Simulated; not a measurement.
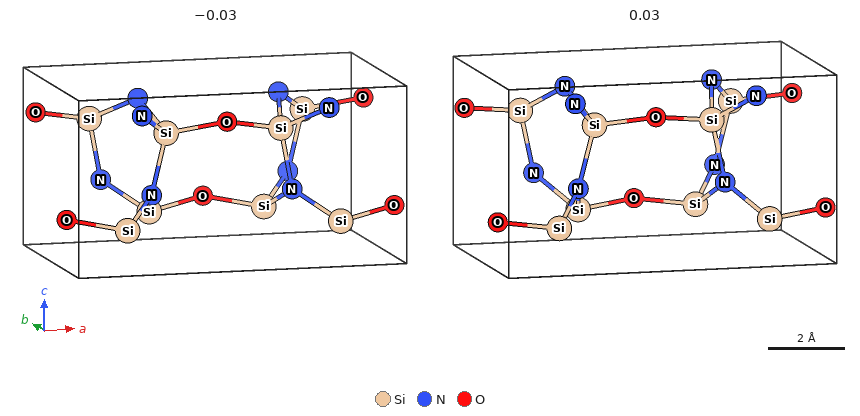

Solid Si$_{2}$N$_{2}$O (set up in Cmc2_1), under strain along c alone (the other axes held, atoms relaxed), with energies (extrapolated to zero smearing) counted from the relaxed crystal, which is the row at zero. The picture shows the first and the last member. The picture is a ball-and-stick view of the conventional cell (2 times the calculation's cell), seen slightly off an axis. Lengths and directions refer to the drawn axes.

Computed with an electronic-structure code: DFT PBE, scalar-relativistic, plane waves, PAW. Settings: plane-wave cutoff 420 eV; k-point mesh 6 × 6 × 6; occupations gaussian; smearing width 0.02 eV; no spin polarisation; atoms relaxed in a fixed cell; force threshold 0.008 eV/Å.

| strain | energy (meV/atom) | a (Å) | b (Å) | c (Å) | band gap (eV) |
| --- | --- | --- | --- | --- | --- |
| −0.03 | 10.70 | 8.963 | 5.548 | 4.750 | 5.14 |
| −0.015 | 2.67 | 8.963 | 5.548 | 4.823 | 5.03 |
| 0.0 | 0.00 | 8.963 | 5.548 | 4.897 | 4.91 |
| 0.015 | ? | ? | ? | ? | ? |
| 0.03 | 10.68 | 8.963 | 5.548 | 5.044 | 4.60 |

Question: Fill in the missing row.

Answer: A parabola through three neighbouring rows (−0.015, 0.0, 0.03) gives, with Lagrange weights, (−0.3333)(2.67) + (1.0000)(0.00) + (0.3333)(10.68) = 2.67 meV/atom. The calculation gives 2.67 meV/atom (a = 8.963 Å, b = 5.548 Å, c = 4.970 Å). The estimate is right to the digits shown. For the gap a parabola through the rows −0.015, 0.0, 0.03 gives 4.77 eV, and the calculation 4.76 eV (semilocal gaps, lower than measured ones as a rule). From the first member to the last: N–Si 1.716 → 1.758 Å, N–Si 1.734 → 1.753 Å.

The whole series:

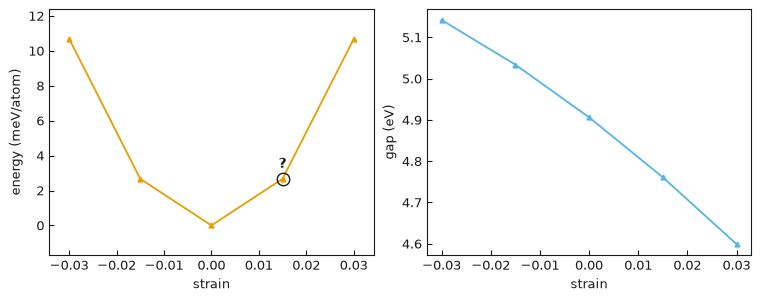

Wall time of the runs with 10 atoms in the input, where recorded: PBE single point, 20 s; PBE relaxation (4 runs), 87 to 98 s each. They ran on 2 threads of Intel Xeon at 2.5 GHz (Skylake/Cascade Lake). Launch command: `dft run input.yaml --threads 2 --pin off --max-ram 5120MiB --backend cpu --events-out ev --progress --plain --runs-dir out`. Each time covers all that its run computed. The hosts were shared with other jobs. The program was a development build.
